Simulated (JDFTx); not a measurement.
System: rocksalt LiF, space group Fm-3m (No. 225), 2 atoms in the primitive cell. The cell is scaled uniformly. JDFTx 1.7.0 (patched build); LDA, PseudoDojo-SR-LDA-0.4.1-standard with smoothed tails, no spin polarisation, no spin-orbit coupling, 11×11×11 k mesh, 1143 eV cutoff, Fermi-Dirac smearing of 0.05 eV.

At a = 4.028 Å the lowest conduction level lies 8.86 eV (Γ) above the valence top at Γ.

**How does this level move from a = 3.946 Å to a = 4.107 Å?**

Γ falls by 1.08 eV. A straight line against ln V has a slope of −9.0 eV at Γ.

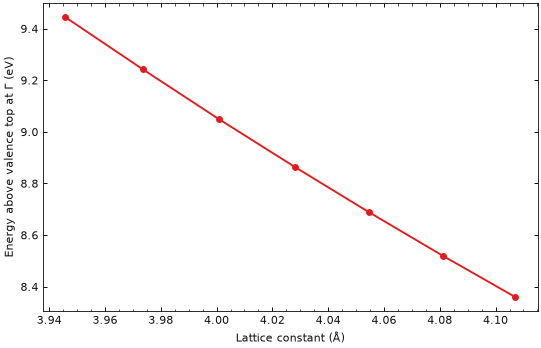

Lowest conduction level at Γ, counted from the valence-band top at Γ.

| cell | Γ (eV) | pressure (GPa) |
| --- | --- | --- |
| a = 3.946 Å | 9.44 | −2.5 |
| a = 3.974 Å | 9.24 | −4.1 |
| a = 4.001 Å | 9.05 | −5.4 |
| a = 4.028 Å | 8.86 | −6.7 |
| a = 4.055 Å | 8.69 | −7.7 |
| a = 4.081 Å | 8.52 | −8.7 |
| a = 4.107 Å | 8.36 | −9.6 |

LDA, GGA and most meta-GGA functionals understate gaps.

Wall time of the runs with 2 atoms in the input: LDA equation of state (6 runs), 11 to 14 s each on 2 threads of AMD EPYC 9R45 (Zen 5); LDA single point, 19 s on one thread of Arm Neoverse V2. The times give a sense of scale, and aren't a controlled comparison. The hosts were shared with other jobs, which can slow a run.
